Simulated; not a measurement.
## Single-point calculation of GaAs (part 1 of 2)

- system: GaAs (slab, 8 atoms in the cell)
- method: DFT PBE, scalar-relativistic, plane waves, PAW, PAW set soft_1, no spin polarisation

The structure derives from a Materials Project entry. Figures and captions count atoms from 1; the log counts them from 0 in places.

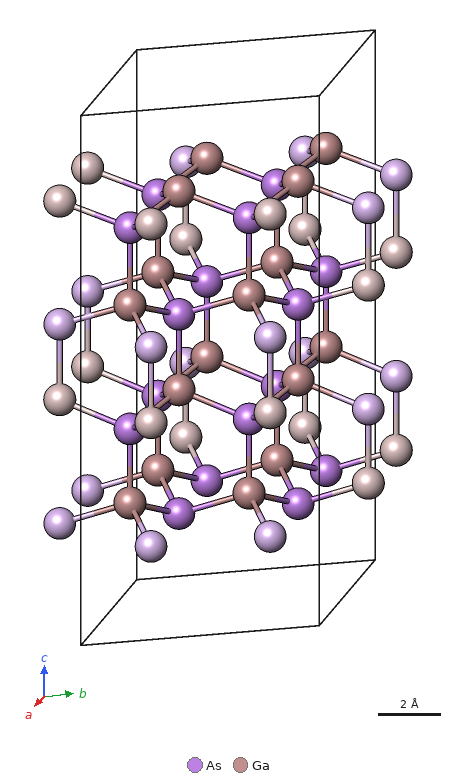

**Figure 1.** The structure as given in the input (ball-and-stick view of the 2 × 2 repeat of the cell, with the vacuum cut short, seen slightly off an axis; neighbours outside the cell are drawn fainter). An atom can appear more than once, as a periodic image. Near neighbours in the periodic cell (some may lie outside the picture): As has 3 Ga at 2.48 Å; Ga has 4 As at 2.47 to 2.61 Å; As has 4 Ga at 2.46 to 2.61 Å; Ga has 3 As at 2.46 Å.

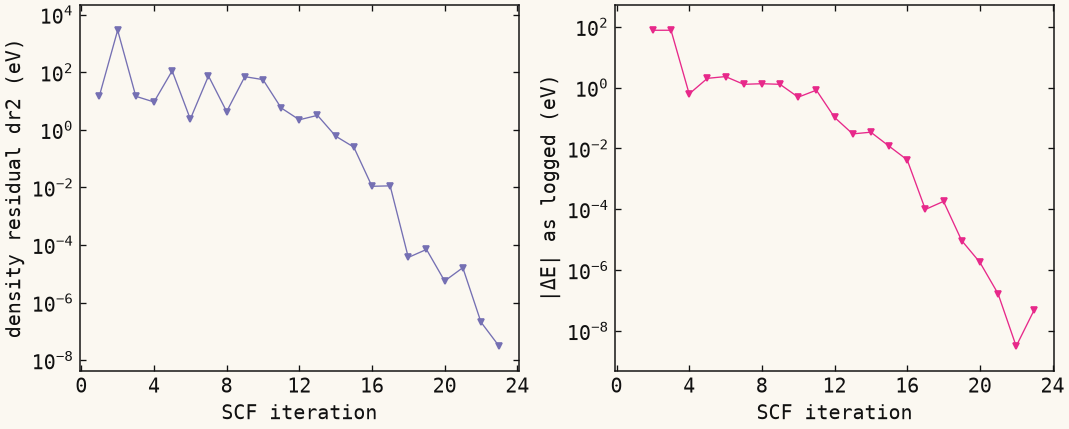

**Figure 2.** Convergence of the self-consistent field: density residual dr2 and size of the energy change against the SCF iteration. The residual falls unevenly and jumps up by a factor of two or more 5 times on the way down.

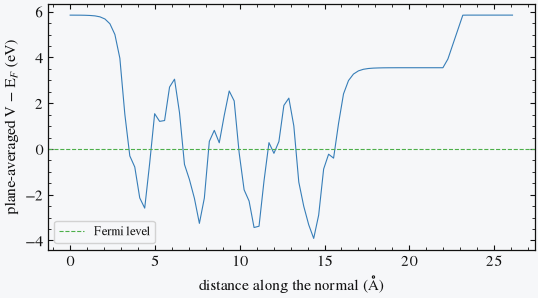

**Figure 3.** Plane average of the electrostatic potential energy of an electron across the cell, from the Fermi level. The vacuum level lies 3.55 eV above the Fermi level on the upper side and 5.85 eV on the lower.

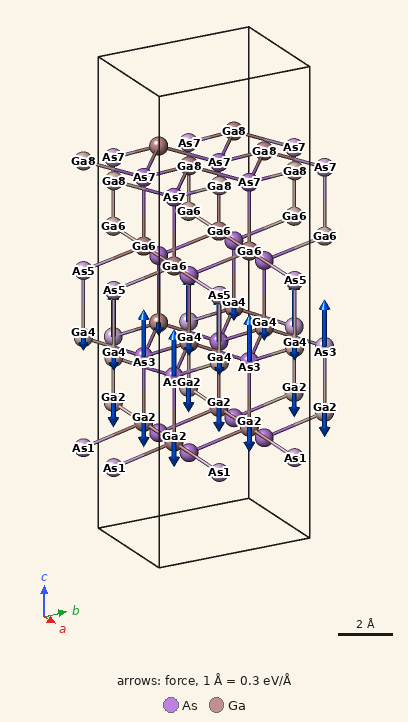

**Figure 4.** Forces on the atoms as blue arrows (ball-and-stick view of the 2 × 2 repeat of the cell, with the vacuum cut short, seen slightly off an axis; neighbours outside the cell are drawn fainter; atoms are numbered from 1 in the order of the input); the smallest are left out. The largest act on As3 (0.54 eV/Å); Ga2 (0.29 eV/Å). The geometry is not a stationary point of this energy.

The input that produced these results follows, with the program's output.

Input:
```yaml
crystal:
  lattice:
    - [4.0495347743, 0.0, 0.0]
    - [-2.0247673871, 3.506999988, 0.0]
    - [0.0, 0.0, 26.3769493118]
  atoms:
    - { symbol: As, position: [0.3333333333, 0.6666666667, 0.1516475599] }
    - { symbol: Ga, position: [0.6666666667, 0.3333333333, 0.183479537] }
    - { symbol: As, position: [0.6666666667, 0.3333333333, 0.278149115] }
    - { symbol: Ga, position: [0.3333333333, 0.6666666667, 0.3099810921] }
    - { symbol: As, position: [0.3333333333, 0.6666666667, 0.40641236] }
    - { symbol: Ga, position: [0.6666666667, 0.3333333333, 0.4367072904] }
    - { symbol: As, position: [0.6666666667, 0.3333333333, 0.5355941008] }
    - { symbol: Ga, position: [0.3333333333, 0.6666666667, 0.5640132654] }
basis:
  ecutwfc: 420
kpoints:
  mp_grid: { grid: [9, 9, 1] }
hamiltonian:
  xc: pbe
  pseudopotentials: { kind: paw, paw: { folder: soft_1 } }
scf:
  occupations: { method: gaussian, width: 0.05 }
output:
  forces: true
  eigenvalues: true
efield:
  axis: 3
  dipole_correction: true
  ramp_width: 0.04
```

Run as:
```bash
dft run input.yaml --threads 4 --pin off --max-ram 12288MiB --backend cpu --events-out ev --progress --plain --runs-dir out
```

Output:
```
Engine: dft, x86_64-unknown-linux-gnu
Pseudopotentials: kind: paw
Pseudopotential: As, paw, valence charge 15, recommended cutoff 420 eV (normal), [file]
Pseudopotential: Ga, paw, valence charge 13, recommended cutoff 420 eV (normal), [file]
Functional definition: PBE
  parameter kappa = 0.804
  parameter beta = 0.06672455060314922
  exchange = pbe_x(kappa = kappa, mu = beta*pi^2/3)
  correlation = pbe_c(beta = beta)
Crystal: 8 atoms, lattice volume = 374.598 Å³
Basis set: ecut = 420 eV, 7313 PW (Γ), exchange–correlation on 60×60×360 points (8 copies of the dense FFT grid, shifted against one another)
Bands: 68, of which v1, the nominal top of the filled ones, is band 56 counted from 1 (55 counted from 0)
Symmetry: 6 space group operations
Space group: P3m1 (ITA 156), of the structure as read, at distance tolerance 7.2e-5 Å
k-points: 12 of 81 (time reversal used)
Non-local potential: As, projectors of the file, l = 0: 2, l = 1: 2, l = 2: 3, l = 3: 1
Non-local potential: Ga, projectors of the file, l = 0: 2, l = 1: 2, l = 2: 3, l = 3: 1
PAW form: soft (Blöchl's): semilocal exchange-correlation on the pseudo side does not see the compensation charge
PAW one-centre angular grid: As, 590 points (default); XC on 64 Gauss nodes
PAW one-centre angular grid: Ga, 590 points (default); XC on 64 Gauss nodes
Initial density: superposition of atomic densities (neutral atoms: chi_scale 0, normalization atom)
Initial wavefunctions: pseudopotential atomic-orbital guess
Functional: x = pbe(κ = 0.804, μ = 0.2195149727645171), c = pbe(β = 0.06672455060314922)
```

A run of the PBE single point behind this (8 atoms in its input) took 8.8 s of wall time on 4 threads of Intel Xeon 6975P-C (Granite Rapids), with a peak memory of 0.96 GiB. The host was shared, and the program was a development build.
